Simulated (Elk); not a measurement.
The coordinates of a crystal:

```cif
data_structure
_symmetry_space_group_name_H-M 'F m -3 m'
_symmetry_Int_Tables_number 225
_cell_length_a 3.8060
_cell_length_b 3.8060
_cell_length_c 3.8060
_cell_angle_alpha 90.000
_cell_angle_beta 90.000
_cell_angle_gamma 90.000
_cell_volume 55.13
loop_
_atom_site_label
_atom_site_type_symbol
_atom_site_symmetry_multiplicity
_atom_site_Wyckoff_symbol
_atom_site_fract_x
_atom_site_fract_y
_atom_site_fract_z
_atom_site_occupancy
Rh1 Rh 4 a 0.00000 0.00000 0.00000 1
```

### Work out the structure from the coordinates.

The element is rhodium. Symmetry: Fm-3m (No. 225), face-centred cubic lattice. Prototype: face-centred cubic (Cu type). The cell holds four atoms. Each Rh has twelve Rh in a cuboctahedral arrangement at 2.69 Å. The bonds build a three-dimensional framework.

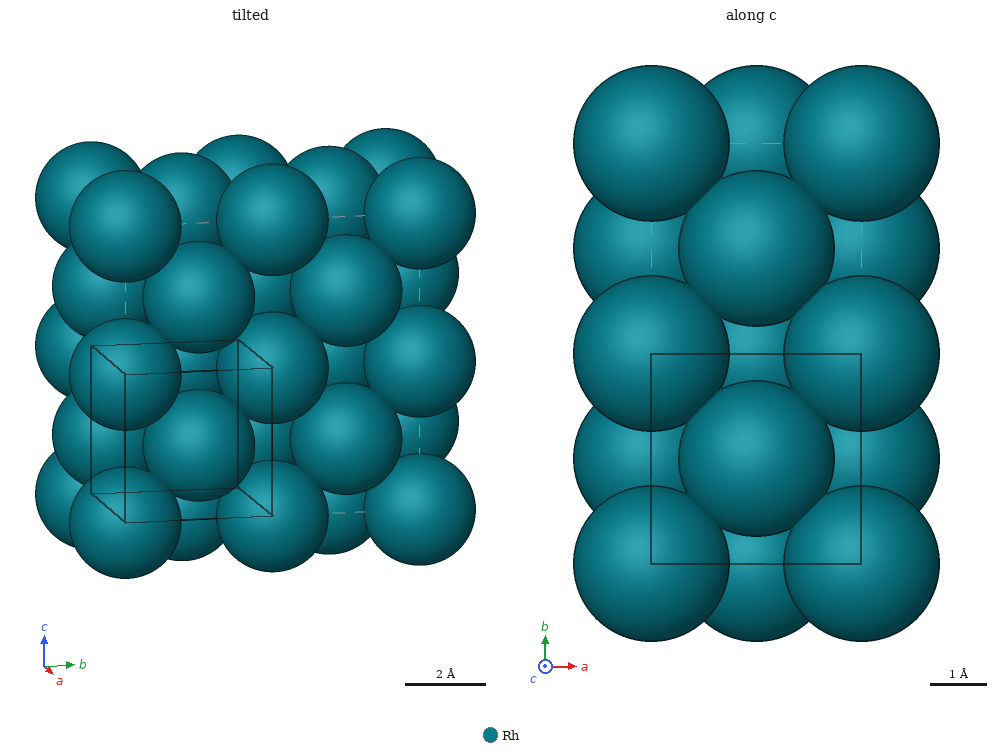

The crystal in a space-filling representation, seen slightly off an axis and along the c axis. The conventional unit cell (solid box) is repeated to 1×2×2 cells.

The starting point was a structure listed in the Materials Project. Earlier steps of the study may have refined or changed the cell and positions. A calculation with Elk used it as input.

Cost: the Elk run behind this took 23 s (wall time) on one thread (processor not recorded).
